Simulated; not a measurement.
# Two runs on ZrO2

System: ZrO2 (Fm-3m, 3 atoms in the cell).
Method of run A: DFT r2SCAN, scalar-relativistic, plane waves, PAW, no spin polarisation.

The structure derives from an entry of the Crystallography Open Database. Text and figures count atoms from 1; the logs count them from 0 in places.

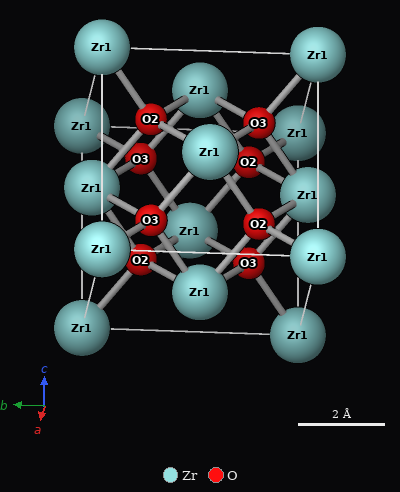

The starting structure (ball-and-stick view of the cell 4 times as large as that of the calculation, set on its symmetry axes, seen at an oblique angle; atoms are numbered from 1 in the order of the input). Near neighbours in the crystal (not all of them lie inside the picture): Zr has 8 O at 2.20 Å; O has 4 Zr at 2.20 Å.

## Input file, run A
```yaml
crystal:
  lattice:
    - [0.0, 2.535, 2.535]
    - [2.535, 0.0, 2.535]
    - [2.535, 2.535, 0.0]
  atoms:
    - { symbol: Zr, position: [0.0, 0.0, 0.0] }
    - { symbol: O, position: [0.25, 0.25, 0.25] }
    - { symbol: O, position: [0.75, 0.75, 0.75] }
basis:
  ecutwfc: 500
kpoints:
  mp_grid: { grid: [8, 8, 8] }
hamiltonian:
  xc: r2scan
scf:
  occupations: { method: gaussian, width: 0.02 }
output:
  forces: true
  stress: true
  eigenvalues: true
  write_density: true
  write_potential: true
  elf: true
  volumetric_format: npy
relax:
  adjacent_minimum: "off"
  f_tol: 0.005
  max_steps: 80
  cell: { stress_tol: 0.05 }
```

Command:
```bash
dft run input.yaml --threads 2 --pin off --max-ram 5120MiB --backend cpu --events-out ev --progress --plain --runs-dir out
```

Hardware: 2 threads of Intel Xeon (Sapphire Rapids), 32 GiB of memory available, shared host.

## Output, shortened to warnings, some set-up lines, iterations and results (run A)
```
Basis set: ecut = 500 eV, 869 PW (Γ), exchange–correlation on 108×108×108 points (64 copies of the dense FFT grid, shifted against one another)
Symmetry: 48 space group operations
k-points: 29 of 512
Initial density: superposition of atomic densities (neutral atoms: chi_scale 0, normalization atom), corrected by the library's trained network
[...]
SCF iter   1: F=—  HF=-5337.987466 eV  |F-HF|=—  |Δ(HF+E_count)|=         —  Δρ=1.63e-2  dr2=1.05e-1  dr2_τ=1.99e-1  ethr=1.77e-3  ⟨swp⟩=6.1  Hψ=2343  notcnv=0
SCF iter   2: F=—  HF=-5338.061553 eV  |F-HF|=—  |Δ(HF+E_count)|=   7.41e-2  Δρ=1.19e-2  dr2=2.56e-2  dr2_τ=9.85e-3  ethr=4.39e-4  ⟨swp⟩=2.8  Hψ=1067  notcnv=0
SCF iter   3: F=—  HF=-5338.055609 eV  |F-HF|=—  |Δ(HF+E_count)|=   5.94e-3  Δρ=3.33e-3  dr2=1.57e-3  dr2_τ=2.23e-4  ethr=1.07e-4  ⟨swp⟩=2.0  Hψ=781  notcnv=0
SCF iter   4: F=—  HF=-5338.055919 eV  |F-HF|=—  |Δ(HF+E_count)|=   3.10e-4  Δρ=7.80e-4  dr2=7.61e-5  dr2_τ=1.92e-5  ethr=6.54e-6  ⟨swp⟩=2.3  Hψ=796  notcnv=0
SCF iter   5: F=—  HF=-5338.055928 eV  |F-HF|=—  |Δ(HF+E_count)|=   8.87e-6  Δρ=9.31e-5  dr2=6.72e-7  dr2_τ=2.38e-7  ethr=3.17e-7  ⟨swp⟩=2.2  Hψ=674  notcnv=0
[... 18 lines ...]
SCF iter   3: F=—  HF=-5338.059395 eV  |F-HF|=—  |Δ(HF+E_count)|=   6.30e-6  Δρ=2.61e-5  dr2=7.90e-8  dr2_τ=9.94e-8  ethr=3.83e-10  ⟨swp⟩=2.3  Hψ=796  notcnv=0
SCF iter   4: F=—  HF=-5338.059396 eV  |F-HF|=—  |Δ(HF+E_count)|=   1.57e-7  Δρ=2.27e-6  dr2=4.96e-10  dr2_τ=4.71e-10  ethr=3.29e-10  ⟨swp⟩=2.0  Hψ=675  notcnv=0
SCF iter   5: F=-5338.059396 eV  HF=-5338.059396 eV  |F-HF|=1.63e-10  |Δ(HF+E_count)|=   2.41e-9  Δρ=3.91e-7  dr2=1.43e-11  dr2_τ=7.82e-12  ethr=1.00e-12  ⟨swp⟩=4.6  Hψ=2428  …
SCF 4 converged in 5 iterations: F = -5338.059396 eV  dr2 = 1.43e-11
relax step   4: F+E_penalty+E_count = -5338.05939561 eV  Δ(F+E_penalty+E_count) = -3.156e-4 eV  max|allowed force component| = 4.819e-18 eV/Å  Δτ_max = 0.0000 Å  P = -0.016 …
basis re-selected at this cell: Δ(F+E_penalty+E_count) = -3.156e-4 eV, ΔP = -0.007 GPa vs the last step (what re-selecting the basis moved, of the pressure what is left beyond the Pulay correction that the steps carried, after the strain that the cell walked since its last selection, with what the …
SCF converged after 5 iterations
Free energy (F): -5338.059396 eV
Harris-Foulkes:  -5338.059396 eV  (|F-HF|=1.63e-10)
Internal energy: -5338.059396 eV  (E = F + TS)
E sigma→0 (E₀):  -5338.059396 eV
Fermi energy:    13.786576 eV
--- Per-component energies (eV) ---
  E_band       = -80.388537
  E_kinetic    = 689.416438
  E_local      = -1139.460151  (includes V_loc(G=0)·N_el)
  E_nonlocal   = 169.276406
  E_hartree    = 376.867463
  E_xc         = -305.738623
  E_vxc        = -426.447650  (∫ρ·V_xc dr)
  E_paw        = -3289.491656  (= ΣΔE_a)
  E_vpaw       = -152.707370  (= ΣTr[D̂ρ^β])
  E_aug_tail   = 0.001929  (compensation charges beyond the density's cutoff)
  E_vtau       = 25.796890  (kinetic-family band-sum trace: ∫τ·v_τ [+ j·A + Jᵃ·Aᵃ] dr)
  E_ewald      = -1838.702578
  E_core_change = -0.228623  (= ΣΔE_core)
  E_smearing   = -0.000000  (= −TS)
  E_closure    = -0.000000  (closes the sum)
  Σ components = -5338.059396   (vs F -5338.059396, Δ=0.00e0)
--- Forces (eV/Å), atoms counted from 1 ---
  atom   1  Zr     0.00000000     0.00000000     0.00000000
  atom   2  O     -0.00000000     0.00000000     0.00000000
  atom   3  O     -0.00000000    -0.00000000    -0.00000000
  max |Σ_I F_I| component: 6.94e-18 eV/Å
--- Stress (GPa, compression-positive) ---
       -0.016154      -0.000000      -0.000000
       -0.000000      -0.016154       0.000000
       -0.000000       0.000000      -0.016154
  P = ⅓ Tr σ = -0.0162 GPa (-0.162 kbar)
--- Relaxed structure (3 steps of the walk, 3 accepted, 1 SCFs on fresh bases) ---
  F+E_penalty+E_count = -5338.05939561 eV   max|allowed force component| = 4.819e-18 eV/Å   (the final SCF, on the basis selected at the relaxed cell)
  cell:  # Å, volume = 32.9571 Å³
    - [-2.547686016447795e-34, 2.5447179899215087, 2.5447179899215087]
    - [2.5447179899215087, 1.1464587074015083e-34, 2.5447179899215087]
    - [2.5447179899215087, 2.5447179899215087, 2.165533113980626e-34]
  atoms:
[...]
```

The input of run B differs as follows (lines with − go, lines with + come):
```diff
+  dispersion: d4
-  write_density: true
-  write_potential: true
-  elf: true
-  volumetric_format: npy
```

How does run B compare with run A?

The total energies belong to different models, so their difference says nothing on which is more stable or more accurate. The volume per atom goes from 10.99 to 10.92 Å³. The SCF takes 19 iterations over all geometry steps against 20.

## Output, shortened to warnings, some set-up lines, iterations and results (run B)
```
Basis set: ecut = 500 eV, 869 PW (Γ), exchange–correlation on 108×108×108 points (64 copies of the dense FFT grid, shifted against one another)
Symmetry: 48 space group operations
k-points: 29 of 512
Initial density: superposition of atomic densities (neutral atoms: chi_scale 0, normalization atom), corrected by the library's trained network
[...]
SCF iter   1: F=—  HF=-5338.236091 eV  |F-HF|=—  |Δ(HF+E_count)|=         —  Δρ=1.63e-2  dr2=1.05e-1  dr2_τ=1.99e-1  ethr=1.77e-3  ⟨swp⟩=6.1  Hψ=2343  notcnv=0
SCF iter   2: F=—  HF=-5338.310177 eV  |F-HF|=—  |Δ(HF+E_count)|=   7.41e-2  Δρ=1.19e-2  dr2=2.56e-2  dr2_τ=9.85e-3  ethr=4.39e-4  ⟨swp⟩=2.8  Hψ=1067  notcnv=0
SCF iter   3: F=—  HF=-5338.304234 eV  |F-HF|=—  |Δ(HF+E_count)|=   5.94e-3  Δρ=3.33e-3  dr2=1.57e-3  dr2_τ=2.23e-4  ethr=1.07e-4  ⟨swp⟩=2.0  Hψ=781  notcnv=0
SCF iter   4: F=—  HF=-5338.304544 eV  |F-HF|=—  |Δ(HF+E_count)|=   3.10e-4  Δρ=7.80e-4  dr2=7.61e-5  dr2_τ=1.92e-5  ethr=6.54e-6  ⟨swp⟩=2.3  Hψ=796  notcnv=0
SCF iter   5: F=—  HF=-5338.304553 eV  |F-HF|=—  |Δ(HF+E_count)|=   8.87e-6  Δρ=9.31e-5  dr2=6.72e-7  dr2_τ=2.38e-7  ethr=3.17e-7  ⟨swp⟩=2.2  Hψ=674  notcnv=0
[... 17 lines ...]
SCF iter   3: F=—  HF=-5338.305421 eV  |F-HF|=—  |Δ(HF+E_count)|=   5.14e-9  Δρ=8.56e-6  dr2=9.00e-9  dr2_τ=1.48e-9  ethr=1.91e-10  ⟨swp⟩=2.0  Hψ=648  notcnv=0
SCF iter   4: F=—  HF=-5338.305421 eV  |F-HF|=—  |Δ(HF+E_count)|=   1.60e-9  Δρ=2.94e-6  dr2=9.54e-10  dr2_τ=1.96e-10  ethr=3.75e-11  ⟨swp⟩=2.0  Hψ=670  notcnv=0
SCF iter   5: F=-5338.305421 eV  HF=-5338.305421 eV  |F-HF|=1.64e-11  |Δ(HF+E_count)|=  2.87e-10  Δρ=5.30e-7  dr2=2.64e-11  dr2_τ=6.95e-12  ethr=1.00e-12  ⟨swp⟩=4.5  Hψ=2342  …
SCF 4 converged in 5 iterations: F = -5338.305421 eV  dr2 = 2.64e-11
relax step   4: F+E_penalty+E_count = -5338.30542136 eV  Δ(F+E_penalty+E_count) = -1.371e-4 eV  max|allowed force component| = 1.542e-17 eV/Å  Δτ_max = 0.0000 Å  P = -0.005 …
basis re-selected at this cell: Δ(F+E_penalty+E_count) = -1.371e-4 eV, ΔP = -0.002 GPa vs the last step (what re-selecting the basis moved, of the pressure what is left beyond the Pulay correction that the steps carried, after the strain that the cell walked since its last selection, with what the …
SCF converged after 5 iterations
Free energy (F): -5338.305421 eV
Harris-Foulkes:  -5338.305421 eV  (|F-HF|=1.64e-11)
Internal energy: -5338.305421 eV  (E = F + TS)
E sigma→0 (E₀):  -5338.305421 eV
Fermi energy:    13.887298 eV
--- Per-component energies (eV) ---
  E_band       = -78.200021
  E_kinetic    = 689.959482
  E_local      = -1135.144624  (includes V_loc(G=0)·N_el)
  E_nonlocal   = 169.301221
  E_hartree    = 375.649626
  E_xc         = -305.877520
  E_vxc        = -426.639164  (∫ρ·V_xc dr)
  E_paw        = -3289.549275  (= ΣΔE_a)
  E_vpaw       = -152.774383  (= ΣTr[D̂ρ^β])
  E_aug_tail   = 0.002211  (compensation charges beyond the density's cutoff)
  E_vtau       = 25.796080  (kinetic-family band-sum trace: ∫τ·v_τ [+ j·A + Jᵃ·Aᵃ] dr)
  E_ewald      = -1842.171042
  E_disp       = -0.246877  (pairwise vdW)
  E_core_change = -0.228623  (= ΣΔE_core)
  E_smearing   = -0.000000  (= −TS)
  E_closure    = -0.000000  (closes the sum)
  Σ components = -5338.305421   (vs F -5338.305421, Δ=0.00e0)
--- Forces (eV/Å), atoms counted from 1 ---
  atom   1  Zr    -0.00000000    -0.00000000     0.00000000
  atom   2  O      0.00000000     0.00000000     0.00000000
  atom   3  O     -0.00000000    -0.00000000    -0.00000000
  max |Σ_I F_I| component: 2.31e-18 eV/Å
--- Stress (GPa, compression-positive) ---
       -0.005147       0.000000      -0.000000
       -0.000000      -0.005147      -0.000000
       -0.000000       0.000000      -0.005147
  P = ⅓ Tr σ = -0.0051 GPa (-0.051 kbar)
--- Relaxed structure (3 steps of the walk, 3 accepted, 1 SCFs on fresh bases) ---
  F+E_penalty+E_count = -5338.30542136 eV   max|allowed force component| = 1.542e-17 eV/Å   (the final SCF, on the basis selected at the relaxed cell)
  cell:  # Å, volume = 32.7713 Å³
    - [1.0827665569903126e-34, 2.5399267617200505, 2.5399267617200505]
    - [2.5399267617200505, 2.292917414803015e-34, 2.5399267617200505]
    - [2.5399267617200505, 2.5399267617200505, 3.1846075205597433e-35]
  atoms:
[...]
```

## The two runs side by side

```csv
quantity,run A,run B
outcome,converged,converged
free energy per atom (eV),−1779.3531,−1779.4351
gap on the mesh (eV),3.89,3.90
pressure (GPa),−0.02,−0.01
volume per atom (Å³),10.99,10.92
largest force (eV/Å),0.000,0.000
SCF iterations,20,19
irreducible k-points,29,29
wall time (shared host),4.6 s,4.4 s
```
